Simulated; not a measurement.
# Geometry relaxation, with input and output: Mo₂N (part 3 of 3)

The same run, continued: Mo₂N (I4₁/amd, 12 atoms in the cell); DFT PBEsol, scalar-relativistic, plane waves, PAW, no spin polarisation; cutoff 420 eV, 8×8×6 k-mesh, Gaussian smearing of 0.1 eV. The structure derives from an entry of the Crystallography Open Database. It belongs to a series of runs on one base structure; here: biaxial strain in the a-b plane, c and atoms relaxed: +1.5 %.

Geometry of the input (Å; fractional positions):
```
4.2767  0.0000  0.0000
0.0000  4.2767  0.0000
0.0000  0.0000  7.8832
Mo 0.0000  0.0000  0.2606
Mo 0.5000  0.0000  0.0106
Mo 0.5000  0.0000  0.4894
Mo 0.5000  0.5000  0.2394
Mo 0.5000  0.5000  0.7606
Mo 0.0000  0.5000  0.5106
Mo 0.0000  0.5000  0.9894
Mo 0.0000  0.0000  0.7394
N  0.0000  0.0000  0.0000
N  0.0000  0.5000  0.2500
N  0.5000  0.5000  0.5000
N  0.5000  0.0000  0.7500
```

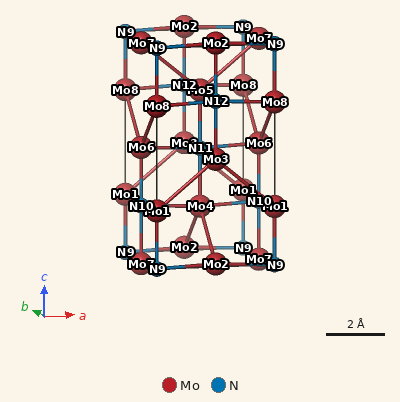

Figure 1. The geometry at step 5 of the log (ball-and-stick view of the cell of the calculation, seen slightly off an axis; atoms are numbered from 1 in the order of the input).

### The program's output, continued
```
--- Stress (GPa, compression-positive) ---
       -7.329619      -0.000000       0.000000
       -0.000000      -7.329619       0.000000
        0.000000       0.000000      -0.001358
  P = ⅓ Tr σ = -4.8869 GPa (-48.869 kbar)
--- Band table (eV; the first three rows and the last of 60) ---
  k-point 0: bands = ["-40.6545", "-40.5380", "-40.5380", "-40.4636", "-40.4497", "-40.4478", "-40.4478", "-40.4014", "-15.2280", "-15.2280", "-15.2165", "-14.9478", "-14.9478", "-14.9420", "-14.9420", "-14.8146", "-14.8146", "-14.7400", "-14.7400", "-14.7376", "-14.7198", "-14.6737", "-14.6737", "-14.5958", "-14.5958", "-14.4378", "-14.4378", "-14.2872", "-14.1446", "-14.1446", "-14.0749", "-14.0749", "3.5644", "3.9241", "3.9241", "4.1632", "14.0635", "14.4526", "14.4526", "14.9525", "14.9525", "15.1284", "15.1284", "15.3625", "15.5876", "15.5917", "15.5917", "15.7322", "15.9984", "15.9984", "16.0675", "16.0675", "16.4857", "16.9264", "16.9264", "17.3636", "17.3636", "18.7773", "18.7773", "19.8066", "20.2006", "20.2006", "20.4549", "20.5865", "20.5865", "20.8939", "20.8939", "21.1112", "21.1112", "21.3297", "21.4999", "21.4999", "22.6478", "22.6478", "22.7733", "23.2254", "23.3828", "23.3828", "23.4479", "23.8731"]
  k-point 1: bands = ["-40.6504", "-40.5675", "-40.5101", "-40.4644", "-40.4498", "-40.4492", "-40.4447", "-40.4048", "-15.2175", "-15.2175", "-15.2042", "-15.0108", "-15.0108", "-14.9260", "-14.8875", "-14.8875", "-14.7480", "-14.7480", "-14.7344", "-14.7185", "-14.7169", "-14.6788", "-14.6524", "-14.5822", "-14.5822", "-14.4455", "-14.4455", "-14.3068", "-14.1400", "-14.1400", "-14.0795", "-14.0795", "3.5827", "3.8534", "3.9908", "4.1569", "14.0067", "14.3120", "14.3155", "14.8354", "14.9665", "14.9665", "15.1225", "15.1225", "15.5915", "15.5915", "15.7808", "15.9471", "15.9471", "16.1685", "16.1867", "16.2909", "16.5955", "16.8931", "17.1451", "17.1451", "17.8815", "18.8137", "18.8137", "19.6946", "19.7473", "19.7473", "20.4835", "20.5218", "20.5218", "21.0142", "21.0142", "21.1947", "21.2444", "21.4088", "21.4088", "21.8170", "22.2019", "22.7314", "22.8569", "23.2379", "23.3614", "23.4007", "23.4457", "23.7094"]
  k-point 2: bands = ["-40.6386", "-40.5955", "-40.4874", "-40.4671", "-40.4499", "-40.4498", "-40.4383", "-40.4143", "-15.1869", "-15.1869", "-15.1676", "-15.0780", "-15.0780", "-15.0258", "-14.8405", "-14.8405", "-14.7700", "-14.7700", "-14.7257", "-14.7088", "-14.7047", "-14.6870", "-14.5555", "-14.5474", "-14.5474", "-14.4689", "-14.4689", "-14.3631", "-14.1272", "-14.1272", "-14.0921", "-14.0921", "3.6329", "3.7788", "4.0514", "4.1368", "13.9175", "14.0681", "14.1440", "14.3816", "15.0055", "15.0055", "15.1003", "15.1003", "15.6014", "15.6014", "15.7648", "15.7648", "15.9255", "16.4887", "16.5614", "16.7499", "16.7748", "16.7898", "17.6166", "17.6166", "18.4193", "18.7023", "18.7023", "19.3849", "19.4192", "19.4192", "20.0521", "20.0521", "20.5687", "20.9248", "21.1037", "21.4561", "21.4561", "21.6278", "21.6512", "21.6512", "22.1255", "22.6039", "22.8931", "23.2683", "23.2934", "23.3352", "23.4162", "23.4392"]
  k-point 59: bands = ["-40.4929", "-40.4929", "-40.4929", "-40.4929", "-40.4920", "-40.4920", "-40.4920", "-40.4920", "-15.3552", "-15.3552", "-15.3552", "-15.3552", "-15.0541", "-15.0541", "-15.0541", "-15.0541", "-14.6348", "-14.6348", "-14.6348", "-14.6348", "-14.5623", "-14.5623", "-14.5623", "-14.5623", "-14.2851", "-14.2851", "-14.2851", "-14.2851", "-14.1845", "-14.1845", "-14.1845", "-14.1845", "5.2468", "5.2468", "5.2468", "5.2468", "12.3863", "12.3863", "12.3863", "12.3863", "12.8077", "12.8077", "12.8077", "12.8077", "14.0013", "14.0013", "14.0013", "14.0013", "17.6219", "17.6219", "17.6219", "17.6219", "17.9963", "17.9963", "17.9963", "17.9963", "19.7155", "19.7155", "19.7155", "19.7155", "19.7390", "19.7390", "19.7390", "19.7390", "21.7471", "21.7471", "21.7471", "21.7471", "22.0617", "22.0617", "22.0617", "22.0617", "22.7558", "22.7558", "22.7558", "22.7558", "22.7692", "22.7692", "22.7692", "22.7692"]
--- Relaxed structure (6 steps of the walk, 6 accepted, 2 SCFs on fresh bases) ---
  F+E_penalty+E_count = -40698.46770102 eV   max|allowed force component| = 7.295e-6 eV/Å   (the final SCF, on the basis selected at the relaxed cell)
  cell:  # Å, volume = 143.1147 Å³
    - [4.2766584032, -6.463800733536467e-128, 0.0]
    - [-6.463800733536467e-128, 4.2766584032, 0.0]
    - [0.0, 0.0, 7.824832338086508]
  atoms:
    - { symbol: Mo, position: [-8.389545962298944e-35, -1.0858913457230372e-35, 0.26311291087730204] }
    - { symbol: Mo, position: [0.49999999999999994, -1.1430628104320461e-35, 0.013112910877302032] }
    - { symbol: Mo, position: [0.49999999999999994, -1.070499028301381e-35, 0.48688708912269774] }
    - { symbol: Mo, position: [0.49999999999999994, 0.49999999999999994, 0.2368870891226979] }
    - { symbol: Mo, position: [0.49999999999999994, 0.49999999999999994, 0.7631129108773017] }
    - { symbol: Mo, position: [3.1327030790551883e-35, 0.49999999999999994, 0.5131129108773019] }
    - { symbol: Mo, position: [-1.5729482469940186e-35, 0.49999999999999994, 0.9868870891226976] }
    - { symbol: Mo, position: [-1.3706492180236787e-35, 3.5186104658409995e-35, 0.7368870891226976] }
    - { symbol: N, position: [7.22705951321576e-36, -1.1078803706111177e-35, -1.131778308467043e-20] }
    - { symbol: N, position: [6.919213164782633e-36, 0.49999999999999994, 0.24999999999999992] }
    - { symbol: N, position: [0.49999999999999994, 0.49999999999999994, 0.49999999999999983] }
    - { symbol: N, position: [0.49999999999999994, -1.0814935407454212e-35, 0.7499999999999997] }
```

### Trajectory as extended XYZ (Å, eV, eV/Å), 8 frames, from step=1 to step=8
```
12
Lattice="4.2767 0.0000 0.0000 0.0000 4.2767 0.0000 0.0000 0.0000 7.8832" Properties=species:S:1:pos:R:3:forces:R:3 step=1 energy=-40698.44875 pressure_GPa=-6.33
Mo    0.0000    0.0000    2.0540    0.0000   0.0000   0.1876
Mo    2.1383    0.0000    0.0832    0.0000   0.0000   0.1876
Mo    2.1383    0.0000    3.8584    0.0000   0.0000  -0.1876
Mo    2.1383    2.1383    1.8876    0.0000   0.0000  -0.1876
Mo    2.1383    2.1383    5.9956    0.0000   0.0000   0.1876
Mo    0.0000    2.1383    4.0248    0.0000   0.0000   0.1876
Mo    0.0000    2.1383    7.8001    0.0000   0.0000  -0.1876
Mo    0.0000    0.0000    5.8292    0.0000   0.0000  -0.1876
N     0.0000    0.0000    0.0000    0.0000   0.0000   0.0000
N     0.0000    2.1383    1.9708    0.0000   0.0000   0.0000
N     2.1383    2.1383    3.9416    0.0000   0.0000   0.0000
N     2.1383    0.0000    5.9124    0.0000   0.0000   0.0000
12
Lattice="4.2767 0.0000 0.0000 0.0000 4.2767 0.0000 0.0000 0.0000 7.7891" Properties=species:S:1:pos:R:3:forces:R:3 step=2 energy=-40698.46637 pressure_GPa=-3.56
Mo    0.0000    0.0000    2.0546    0.0000   0.0000  -0.0055
Mo    2.1383    0.0000    0.1073    0.0000   0.0000  -0.0055
Mo    2.1383    0.0000    3.7872    0.0000   0.0000   0.0055
Mo    2.1383    2.1383    1.8400    0.0000   0.0000   0.0055
Mo    2.1383    2.1383    5.9491    0.0000   0.0000  -0.0055
Mo    0.0000    2.1383    4.0018    0.0000   0.0000  -0.0055
Mo    0.0000    2.1383    7.6818    0.0000   0.0000   0.0055
Mo    0.0000    0.0000    5.7345    0.0000   0.0000   0.0055
N     0.0000    0.0000    0.0000    0.0000   0.0000   0.0000
N     0.0000    2.1383    1.9473    0.0000   0.0000   0.0000
N     2.1383    2.1383    3.8945    0.0000   0.0000   0.0000
N     2.1383    0.0000    5.8418    0.0000   0.0000   0.0000
12
Lattice="4.2767 0.0000 0.0000 0.0000 4.2767 0.0000 0.0000 0.0000 7.8249" Properties=species:S:1:pos:R:3:forces:R:3 step=3 energy=-40698.46923 pressure_GPa=-4.81
Mo    0.0000    0.0000    2.0575    0.0000   0.0000   0.0225
Mo    2.1383    0.0000    0.1013    0.0000   0.0000   0.0225
Mo    2.1383    0.0000    3.8111    0.0000   0.0000  -0.0225
Mo    2.1383    2.1383    1.8549    0.0000   0.0000  -0.0225
Mo    2.1383    2.1383    5.9700    0.0000   0.0000   0.0225
Mo    0.0000    2.1383    4.0138    0.0000   0.0000   0.0225
Mo    0.0000    2.1383    7.7236    0.0000   0.0000  -0.0225
Mo    0.0000    0.0000    5.7674    0.0000   0.0000  -0.0225
N     0.0000    0.0000    0.0000    0.0000   0.0000   0.0000
N     0.0000    2.1383    1.9562    0.0000   0.0000   0.0000
N     2.1383    2.1383    3.9125    0.0000   0.0000   0.0000
N     2.1383    0.0000    5.8687    0.0000   0.0000   0.0000
12
Lattice="4.2767 0.0000 0.0000 0.0000 4.2767 0.0000 0.0000 0.0000 7.8252" Properties=species:S:1:pos:R:3:forces:R:3 step=4 energy=-40698.46933 pressure_GPa=-4.87
Mo    0.0000    0.0000    2.0585    0.0000   0.0000   0.0059
Mo    2.1383    0.0000    0.1022    0.0000   0.0000   0.0059
Mo    2.1383    0.0000    3.8104    0.0000   0.0000  -0.0059
Mo    2.1383    2.1383    1.8541    0.0000   0.0000  -0.0059
Mo    2.1383    2.1383    5.9711    0.0000   0.0000   0.0059
Mo    0.0000    2.1383    4.0148    0.0000   0.0000   0.0059
Mo    0.0000    2.1383    7.7230    0.0000   0.0000  -0.0059
Mo    0.0000    0.0000    5.7667    0.0000   0.0000  -0.0059
N     0.0000    0.0000    0.0000    0.0000   0.0000   0.0000
N     0.0000    2.1383    1.9563    0.0000   0.0000   0.0000
N     2.1383    2.1383    3.9126    0.0000   0.0000   0.0000
N     2.1383    0.0000    5.8689    0.0000   0.0000   0.0000
12
Lattice="4.2767 0.0000 0.0000 0.0000 4.2767 0.0000 0.0000 0.0000 7.8255" Properties=species:S:1:pos:R:3:forces:R:3 step=5 energy=-40698.46933 pressure_GPa=-4.89
Mo    0.0000    0.0000    2.0589    0.0000   0.0000   0.0000
Mo    2.1383    0.0000    0.1025    0.0000   0.0000   0.0000
Mo    2.1383    0.0000    3.8102    0.0000   0.0000   0.0000
Mo    2.1383    2.1383    1.8539    0.0000   0.0000   0.0000
Mo    2.1383    2.1383    5.9716    0.0000   0.0000   0.0000
Mo    0.0000    2.1383    4.0153    0.0000   0.0000   0.0000
Mo    0.0000    2.1383    7.7230    0.0000   0.0000   0.0000
Mo    0.0000    0.0000    5.7666    0.0000   0.0000   0.0000
N     0.0000    0.0000    0.0000    0.0000   0.0000   0.0000
N     0.0000    2.1383    1.9564    0.0000   0.0000   0.0000
N     2.1383    2.1383    3.9127    0.0000   0.0000   0.0000
N     2.1383    0.0000    5.8691    0.0000   0.0000   0.0000
12
Lattice="4.2767 0.0000 0.0000 0.0000 4.2767 0.0000 0.0000 0.0000 7.8255" Properties=species:S:1:pos:R:3:forces:R:3 step=6 energy=-40698.46770 pressure_GPa=-4.91
Mo    0.0000    0.0000    2.0589    0.0000   0.0000   0.0000
Mo    2.1383    0.0000    0.1025    0.0000   0.0000   0.0000
Mo    2.1383    0.0000    3.8102    0.0000   0.0000   0.0000
Mo    2.1383    2.1383    1.8539    0.0000   0.0000   0.0000
Mo    2.1383    2.1383    5.9716    0.0000   0.0000   0.0000
Mo    0.0000    2.1383    4.0153    0.0000   0.0000   0.0000
Mo    0.0000    2.1383    7.7230    0.0000   0.0000   0.0000
Mo    0.0000    0.0000    5.7666    0.0000   0.0000   0.0000
N     0.0000    0.0000    0.0000    0.0000   0.0000   0.0000
N     0.0000    2.1383    1.9564    0.0000   0.0000   0.0000
N     2.1383    2.1383    3.9127    0.0000   0.0000   0.0000
N     2.1383    0.0000    5.8691    0.0000   0.0000   0.0000
12
Lattice="4.2767 0.0000 0.0000 0.0000 4.2767 0.0000 0.0000 0.0000 7.8248" Properties=species:S:1:pos:R:3:forces:R:3 step=7 energy=-40698.46772 pressure_GPa=-4.89
Mo    0.0000    0.0000    2.0588    0.0000   0.0000   0.0000
Mo    2.1383    0.0000    0.1026    0.0000   0.0000   0.0000
Mo    2.1383    0.0000    3.8098    0.0000   0.0000   0.0000
Mo    2.1383    2.1383    1.8536    0.0000   0.0000   0.0000
Mo    2.1383    2.1383    5.9712    0.0000   0.0000   0.0000
Mo    0.0000    2.1383    4.0150    0.0000   0.0000   0.0000
Mo    0.0000    2.1383    7.7222    0.0000   0.0000   0.0000
Mo    0.0000    0.0000    5.7660    0.0000   0.0000   0.0000
N     0.0000    0.0000    0.0000    0.0000   0.0000   0.0000
N     0.0000    2.1383    1.9562    0.0000   0.0000   0.0000
N     2.1383    2.1383    3.9124    0.0000   0.0000   0.0000
N     2.1383    0.0000    5.8686    0.0000   0.0000   0.0000
12
Lattice="4.2767 0.0000 0.0000 0.0000 4.2767 0.0000 0.0000 0.0000 7.8248" Properties=species:S:1:pos:R:3:forces:R:3 step=8 energy=-40698.46770 pressure_GPa=-4.89
Mo    0.0000    0.0000    2.0588    0.0000   0.0000   0.0000
Mo    2.1383    0.0000    0.1026    0.0000   0.0000   0.0000
Mo    2.1383    0.0000    3.8098    0.0000   0.0000   0.0000
Mo    2.1383    2.1383    1.8536    0.0000   0.0000   0.0000
Mo    2.1383    2.1383    5.9712    0.0000   0.0000   0.0000
Mo    0.0000    2.1383    4.0150    0.0000   0.0000   0.0000
Mo    0.0000    2.1383    7.7222    0.0000   0.0000   0.0000
Mo    0.0000    0.0000    5.7660    0.0000   0.0000   0.0000
N     0.0000    0.0000    0.0000    0.0000   0.0000   0.0000
N     0.0000    2.1383    1.9562    0.0000   0.0000   0.0000
N     2.1383    2.1383    3.9124    0.0000   0.0000   0.0000
N     2.1383    0.0000    5.8686    0.0000   0.0000   0.0000
```

### Results in brief

- outcome: converged
- space group (tolerance 0.01 Å): I4₁/amd (141)
- electrons treated: 132
- free energy: −40698.4677 eV
- Fermi energy: 21.027 eV
- gap on the k-point mesh: none (metallic)
- pressure: −4.89 GPa
- final volume: 143.11 Å³
- largest force (length of the vector) at the end: under 0.001 eV/Å
- final cell: a = 4.277 Å, b = 4.277 Å, c = 7.825 Å, α = 90.00°, β = 90.00°, γ = 90.00°
- hardware: 1 thread of Arm Neoverse N1, 24 GiB of memory available, shared host
- wall time: 11 min
- peak memory: 0.76 GiB
